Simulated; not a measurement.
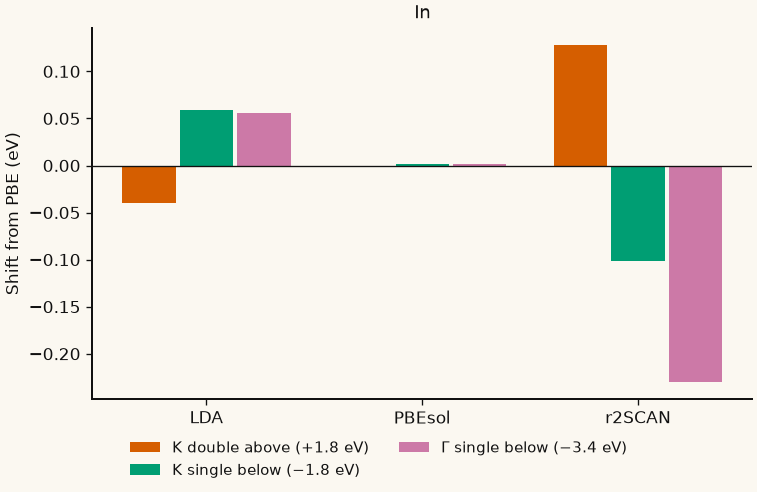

Levels near the Fermi level of hcp In, space group P6_3/mmc (No. 194), 2 atoms in the cell (a = 3.335 Å, c = 5.509 Å (hexagonal axes)), a metal, by four methods on one cell, as shifts from PBE. Each level is counted from the Fermi level of its run and named by k point, degeneracy (spin aside) and side; the legend gives its PBE energy.

### Which method departs most from PBE, and how?

r2SCAN: it moves K double above by +0.13 eV, K single below by −0.10 eV and Γ single below by −0.23 eV. At these levels the other methods stay within 0.06 eV of PBE.

| method | K double above (eV) | K single below (eV) | Γ single below (eV) |
| --- | --- | --- | --- |
| LDA | 1.78 | −1.77 | −3.36 |
| PBE | 1.82 | −1.83 | −3.41 |
| PBEsol | 1.82 | −1.82 | −3.41 |
| r2SCAN | 1.95 | −1.93 | −3.64 |

Settings. LDA: all-electron LAPW, 9×9×5 k mesh, Fermi-Dirac smearing of 0.05 eV. PBE: all-electron LAPW, 9×9×5 k mesh, Fermi-Dirac smearing of 0.05 eV. PBEsol: all-electron LAPW, 9×9×5 k mesh, Fermi-Dirac smearing of 0.05 eV. r2SCAN: all-electron LAPW, 9×9×5 k mesh, Fermi-Dirac smearing of 0.05 eV. No run carries moments or holds spin-orbit coupling.

Spin-orbit coupling is left out, which matters for In. This isn't the form of In at room conditions, which is tetragonal. The Fermi levels are those of this mesh and smearing.

Wall time of the runs with 2 atoms in the input: r2SCAN single point, 11 s; PBEsol band structure, 12 s; LDA band structure, 15 s; PBE band structure, 15 s. They ran on one thread of Intel Xeon at 2.7 GHz. Launch command: `dft run input.yaml --threads 1 --pin off --max-ram 3072MiB --backend cpu --events-out ev --progress --plain --runs-dir out`. Each time covers all that its run computed. The hosts were shared, and the program was a development build.
